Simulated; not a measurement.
System: TiAu, space group Pm-3m (No. 221).

The given structure:
```
CELL_PARAMETERS angstrom
3.25400 0.00000 0.00000
0.00000 3.25400 0.00000
0.00000 0.00000 3.25400
ATOMIC_POSITIONS crystal
Au 0.00000 0.00000 0.00000
Ti 0.50000 0.50000 0.50000
```

Computed with an electronic-structure code: all-electron LAPW DFT, no spin polarisation; energies at scaled volumes of the given cell, shape and fractions fixed, counted from the fit's minimum, third-order Birch-Murnaghan fit. Level: LDA.

- k mesh: 8×8×8
- occupations: Fermi–Dirac
- smearing width: 0.05 eV
- potentials: all electron LAPW, scalar relativistic
- program settings: basis error eV/atom 0.001

What does the calculation give for the energy and pressure against volume? The volume takes the values 16.19, 16.54, 16.88, 17.23, 17.57, 17.92, 18.26 Å³/atom.

A third-order Birch–Murnaghan fit gives V0 = 16.20 Å³/atom, B0 = 173 GPa and B′ = 4.8. The energy rises from 0 meV/atom at volume 16.19 Å³/atom to 112 meV/atom at 18.26 Å³/atom. The pressure falls from 0.06 GPa at volume 16.19 Å³/atom to −15.52 GPa at 18.26 Å³/atom.

| volume (Å³/atom) | energy (meV/atom) | pressure (GPa) |
| --- | --- | --- |
| 16.19 | 0 | 0.06 |
| 16.54 | 4 | −3.39 |
| 16.88 | 14 | −6.45 |
| 17.23 | 31 | −9.16 |
| 17.57 | 53 | −11.55 |
| 17.92 | 81 | −13.66 |
| 18.26 | 112 | −15.52 |

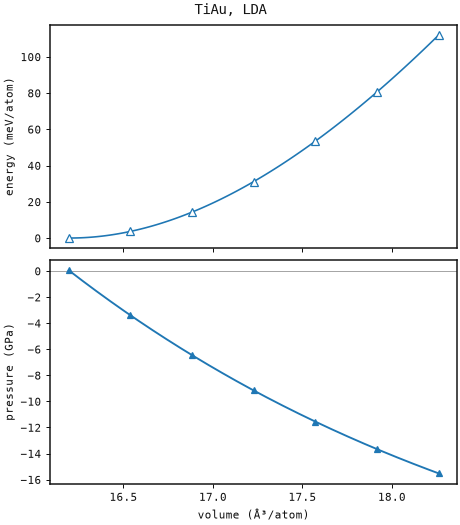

Note: the fit and the printed pressures may not fully agree, or the minimum may lie near the end of the range; spin-orbit coupling left out, heavy elements.

Timing: a run of the LDA equation of state behind this (2 atoms in its input) took 3.3 min on one thread of Intel Xeon at 2.5 GHz (Skylake/Cascade Lake). The host was shared, so the time is rough. The program was a development build.
